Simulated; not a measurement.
## Two runs on SrPd5

System: SrPd5 (Pm, 6 atoms in the cell).
Method of run 1: DFT PBEsol, scalar-relativistic, plane waves, PAW, no spin polarisation.

The structure derives from an entry of the Crystallography Open Database. Text and figures count atoms from 1; the logs count them from 0 in places.

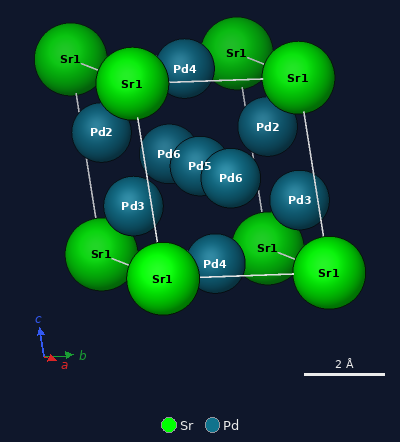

**Figure 1.** The structure (spheres-only view of the cell of the calculation, set on other vectors, seen slightly off an axis; atoms are numbered from 1 in the order of the input).

## Input, run 1
```yaml
crystal:
  lattice:
    - [5.383, 0.0, 0.0]
    - [-2.6915, 4.6618147486, 0.0]
    - [0.0, 0.0, 4.392]
  atoms:
    - { symbol: Sr, position: [0.0, 0.0, 0.0] }
    - { symbol: Pd, position: [0.3333333333, 0.6666666667, 0.0] }
    - { symbol: Pd, position: [0.6852436684, 0.3333333333, 0.0] }
    - { symbol: Pd, position: [0.5, 0.0, 0.5] }
    - { symbol: Pd, position: [0.5, 0.5, 0.5] }
    - { symbol: Pd, position: [0.0, 0.5, 0.5] }
basis:
  ecutwfc: 420
  fft_grid_basis: typed
kpoints:
  mp_grid: { grid: [9, 9, 8] }
hamiltonian:
  xc: pbesol
  pseudopotentials: { kind: paw }
scf:
  occupations: { method: gaussian, width: 0.05 }
output:
  forces: true
  stress: true
  eigenvalues: true
  bader: true
  write_density: true
  volumetric_format: npy
```

Launched with:
```bash
dft run input.yaml --threads 2 --pin off --max-ram 4096MiB --backend cpu --events-out ev --progress --plain --runs-dir out
```

Hardware: 2 threads of Arm Neoverse N1, 98 GiB of memory available, shared host.

## Output, shortened to warnings, some set-up lines, iterations and results (run 1)
```
Basis set: ecut = 420 eV, 2133 PW (Γ), exchange–correlation on 72×72×60 points (8 copies of the dense FFT grid, shifted against one another)
Symmetry: 2 space group operations
k-points: 205 of 648 (time reversal used)
Initial density: superposition of atomic densities (neutral atoms: chi_scale 0, normalization atom), corrected by the library's trained network
[...]
SCF iter   1: F=—  HF=-38027.496771 eV  |F-HF|=—  |Δ(HF+E_count)|=         —  Δρ=8.60e-3  dr2=7.91e-2  ethr=1.77e-3  ⟨swp⟩=6.6  Hψ=48680  notcnv=0  defer=133
SCF iter   2: F=—  HF=-38027.499839 eV  |F-HF|=—  |Δ(HF+E_count)|=   3.07e-3  Δρ=9.18e-3  dr2=7.67e-2  ethr=7.91e-5  ⟨swp⟩=2.1  Hψ=24768  notcnv=0  defer=608
SCF iter   3: F=—  HF=-38027.480597 eV  |F-HF|=—  |Δ(HF+E_count)|=   1.92e-2  Δρ=1.62e-3  dr2=5.66e-3  ethr=7.67e-5  ⟨swp⟩=2.0  Hψ=18459  notcnv=0  defer=608
SCF iter   4: F=—  HF=-38027.479744 eV  |F-HF|=—  |Δ(HF+E_count)|=   8.53e-4  Δρ=6.63e-4  dr2=7.78e-4  ethr=5.66e-6  ⟨swp⟩=2.1  Hψ=15102  notcnv=0  defer=608
SCF iter   5: F=—  HF=-38027.479683 eV  |F-HF|=—  |Δ(HF+E_count)|=   6.09e-5  Δρ=3.54e-4  dr2=2.24e-4  ethr=7.78e-7  ⟨swp⟩=1.2  Hψ=11931  notcnv=0  defer=608
SCF iter   6: F=—  HF=-38027.479649 eV  |F-HF|=—  |Δ(HF+E_count)|=   3.42e-5  Δρ=1.17e-4  dr2=2.06e-5  ethr=2.24e-7  ⟨swp⟩=2.0  Hψ=15968  notcnv=0  defer=608
SCF iter   7: F=—  HF=-38027.479633 eV  |F-HF|=—  |Δ(HF+E_count)|=   1.61e-5  Δρ=4.30e-5  dr2=3.68e-6  ethr=2.06e-8  ⟨swp⟩=2.0  Hψ=17007  notcnv=0  defer=608
SCF iter   8: F=—  HF=-38027.479632 eV  |F-HF|=—  |Δ(HF+E_count)|=   7.41e-7  Δρ=1.55e-5  dr2=4.27e-7  ethr=3.68e-9  ⟨swp⟩=2.0  Hψ=17087  notcnv=0  defer=608
SCF iter   9: F=-38027.479632 eV  HF=-38027.479632 eV  |F-HF|=1.48e-8  |Δ(HF+E_count)|=   8.01e-8  Δρ=3.75e-6  dr2=2.01e-8  ethr=1.00e-10  ⟨swp⟩=10.6  Hψ=50831  notcnv=0
SCF 1 converged in 9 iterations: F = -38027.479632 eV  dr2 = 2.01e-8
SCF converged after 9 iterations
Free energy (F): -38027.479632 eV
Harris-Foulkes:  -38027.479632 eV  (|F-HF|=1.48e-8)
Internal energy: -38027.471253 eV  (E = F + TS)
E sigma→0 (E₀):  -38027.475442 eV
Entropy (-TS):   -0.008379 eV (-1.396 meV/atom)
Fermi energy:    15.374954 eV
--- Per-component energies (eV) ---
  E_band       = -1088.902767
  E_kinetic    = 2818.000088
  E_local      = -12530.032392  (includes V_loc(G=0)·N_el)
  E_nonlocal   = 1298.750987
  E_hartree    = 5117.688531
  E_xc         = -1010.820998
  E_vxc        = -1218.300156  (∫ρ·V_xc dr)
  E_paw        = -21069.890378  (= ΣΔE_a)
  E_vpaw       = -1692.700655  (= ΣTr[D̂ρ^β])
  E_aug_tail   = 0.001059  (compensation charges beyond the density's cutoff)
  E_ewald      = -12652.815119
  E_core_change = 1.646968  (= ΣΔE_core)
  E_smearing   = -0.008379  (= −TS)
  E_closure    = -0.000000  (closes the sum)
  Σ components = -38027.479632   (vs F -38027.479632, Δ=0.00e0)
--- Forces (eV/Å), atoms counted from 1 ---
  atom   1  Sr     0.17805751    -0.01842467     0.00000000
  atom   2  Pd    -0.00868707     0.01060536     0.00000000
  atom   3  Pd    -0.46735855    -0.02308734     0.00000000
  atom   4  Pd    -0.00629096     0.00934701     0.00000000
  atom   5  Pd     0.14324864    -0.08186180     0.00000000
  atom   6  Pd     0.16097340     0.10349416     0.00000000
  max |Σ_I F_I| component: 7.27e-5 eV/Å
--- Stress (GPa, compression-positive) ---
       -1.698532      -0.095676       0.000000
       -0.095676      -1.756757       0.000000
        0.000000       0.000000      -2.524440
  P = ⅓ Tr σ = -1.9932 GPa (-19.932 kbar)
--- Bader charges: 6 sites ---
  site symbol  charge [e]  shift [e]
     0     Sr      1.3786     0.0000
     1     Pd     -0.2913     0.0000
     2     Pd     -0.2914     0.0000
     3     Pd     -0.2659     0.0000
     4     Pd     -0.2689     0.0000
     5     Pd     -0.2611     0.0000
  estimated error of the sums over rays = 5.2e-4 e
```

For run 2 the input was changed thus:
```diff
-    - { symbol: Pd, position: [0.6852436684, 0.3333333333, 0.0] }
+    - { symbol: Pd, position: [0.6666666667, 0.3333333333, 0.0] }
+  elf: true
```

What does this change do to the results?

With the same functional and potentials, run 2 lies 3.9 meV per atom lower. The largest force goes from 0.468 to 0.000 eV/Å. The SCF takes 8 iterations against 9. The irreducible k-points go from 205 to 60. On the same kind of shared host run 2 took about 0.32 times as long.

## Output, shortened to warnings, some set-up lines, iterations and results (run 2)
```
Basis set: ecut = 420 eV, 2133 PW (Γ), exchange–correlation on 72×72×60 points (8 copies of the dense FFT grid, shifted against one another)
Symmetry: 24 space group operations
k-points: 60 of 648
Initial density: superposition of atomic densities (neutral atoms: chi_scale 0, normalization atom), corrected by the library's trained network
[...]
SCF iter   1: F=—  HF=-38027.520434 eV  |F-HF|=—  |Δ(HF+E_count)|=         —  Δρ=8.62e-3  dr2=7.98e-2  ethr=1.77e-3  ⟨swp⟩=6.5  Hψ=14209  notcnv=0  defer=38
SCF iter   2: F=—  HF=-38027.523830 eV  |F-HF|=—  |Δ(HF+E_count)|=   3.40e-3  Δρ=9.33e-3  dr2=7.95e-2  ethr=7.98e-5  ⟨swp⟩=2.0  Hψ=7248  notcnv=0  defer=178
SCF iter   3: F=—  HF=-38027.504702 eV  |F-HF|=—  |Δ(HF+E_count)|=   1.91e-2  Δρ=2.43e-3  dr2=8.98e-3  ethr=7.95e-5  ⟨swp⟩=2.8  Hψ=6304  notcnv=0  defer=178
SCF iter   4: F=—  HF=-38027.503113 eV  |F-HF|=—  |Δ(HF+E_count)|=   1.59e-3  Δρ=6.83e-4  dr2=6.41e-4  ethr=8.98e-6  ⟨swp⟩=2.1  Hψ=4464  notcnv=0  defer=178
SCF iter   5: F=—  HF=-38027.503019 eV  |F-HF|=—  |Δ(HF+E_count)|=   9.39e-5  Δρ=2.75e-4  dr2=1.28e-4  ethr=6.41e-7  ⟨swp⟩=2.1  Hψ=4974  notcnv=0  defer=178
SCF iter   6: F=—  HF=-38027.502996 eV  |F-HF|=—  |Δ(HF+E_count)|=   2.28e-5  Δρ=9.18e-5  dr2=1.28e-5  ethr=1.28e-7  ⟨swp⟩=2.0  Hψ=4662  notcnv=0  defer=178
SCF iter   7: F=—  HF=-38027.502983 eV  |F-HF|=—  |Δ(HF+E_count)|=   1.37e-5  Δρ=3.36e-5  dr2=1.84e-6  ethr=1.28e-8  ⟨swp⟩=2.8  Hψ=5812  notcnv=0  defer=178
SCF iter   8: F=-38027.502982 eV  HF=-38027.502982 eV  |F-HF|=4.06e-8  |Δ(HF+E_count)|=   2.93e-7  Δρ=5.95e-6  dr2=5.24e-8  ethr=1.00e-10  ⟨swp⟩=9.6  Hψ=16346  notcnv=0
SCF 1 converged in 8 iterations: F = -38027.502982 eV  dr2 = 5.24e-8
SCF converged after 8 iterations
Free energy (F): -38027.502982 eV
Harris-Foulkes:  -38027.502982 eV  (|F-HF|=4.06e-8)
Internal energy: -38027.494738 eV  (E = F + TS)
E sigma→0 (E₀):  -38027.498860 eV
Entropy (-TS):   -0.008244 eV (-1.374 meV/atom)
Fermi energy:    15.375652 eV
--- Per-component energies (eV) ---
  E_band       = -1088.875657
  E_kinetic    = 2817.848989
  E_local      = -12525.235787  (includes V_loc(G=0)·N_el)
  E_nonlocal   = 1298.722813
  E_hartree    = 5115.358807
  E_xc         = -1010.786128
  E_vxc        = -1218.253398  (∫ρ·V_xc dr)
  E_paw        = -21069.858933  (= ΣΔE_a)
  E_vpaw       = -1692.651341  (= ΣTr[D̂ρ^β])
  E_aug_tail   = 0.001064  (compensation charges beyond the density's cutoff)
  E_ewald      = -12655.192531
  E_core_change = 1.646968  (= ΣΔE_core)
  E_smearing   = -0.008244  (= −TS)
  E_closure    = -0.000000  (closes the sum)
  Σ components = -38027.502982   (vs F -38027.502982, Δ=0.00e0)
--- Forces (eV/Å), atoms counted from 1 ---
  atom   1  Sr     0.00000000    -0.00000000     0.00000000
  atom   2  Pd    -0.00000000    -0.00000000     0.00000000
  atom   3  Pd     0.00000000     0.00000000     0.00000000
  atom   4  Pd     0.00000000    -0.00000000     0.00000000
  atom   5  Pd     0.00000000    -0.00000000     0.00000000
  atom   6  Pd     0.00000000     0.00000000     0.00000000
  max |Σ_I F_I| component: 9.25e-18 eV/Å
--- Stress (GPa, compression-positive) ---
       -1.804716      -0.000000       0.000000
       -0.000000      -1.804716       0.000000
        0.000000       0.000000      -2.775508
  P = ⅓ Tr σ = -2.1283 GPa (-21.283 kbar)
--- Bader charges: 6 sites ---
  site symbol  charge [e]  shift [e]
     0     Sr      1.3790     0.0000
     1     Pd     -0.2917     0.0000
     2     Pd     -0.2917     0.0000
     3     Pd     -0.2652     0.0000
     4     Pd     -0.2652     0.0000
     5     Pd     -0.2652     0.0000
  estimated error of the sums over rays = 5.4e-4 e
```

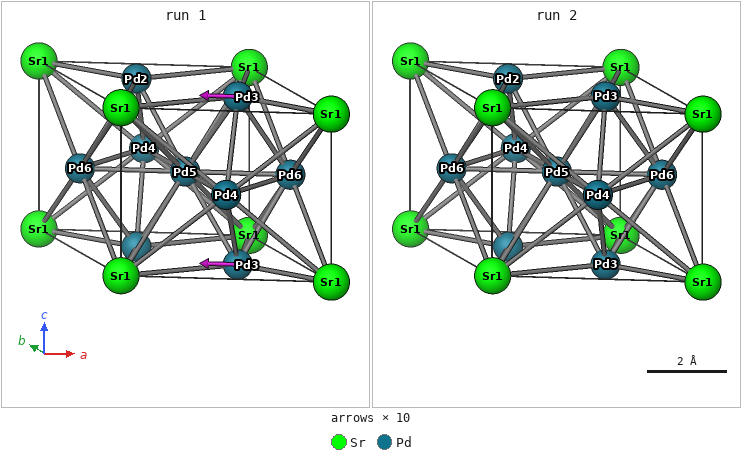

**Figure 2.** The two input geometries at one scale (ball-and-stick view of the cell of the calculation, seen slightly off an axis). The pink arrows on the first give the shifts of the atoms relative to the cell, magnified 10 times. Pd3 moves most: 0.10 Å. Sr stays in place. The lattice vectors keep their values. Among the contacts that change: Sr1–Pd3 3.195 → 3.108 Å, Pd3–Pd5 2.742 → 2.690 Å, Pd3–Pd6 2.642 → 2.690 Å.

## The two runs side by side

```csv
quantity,run 1,run 2
outcome,converged,converged
free energy per atom (eV),−6337.9133,−6337.9172
"energy per atom, smearing taken to zero (eV)",−6337.9126,−6337.9165
gap on the mesh (eV),0.00,0.00
pressure (GPa),−1.99,−2.13
largest force (eV/Å),0.468,0.000
SCF iterations,9,8
irreducible k-points,205,60
plane waves at Γ,2133,2133
wall time (shared host),2.3 min,45 s
```
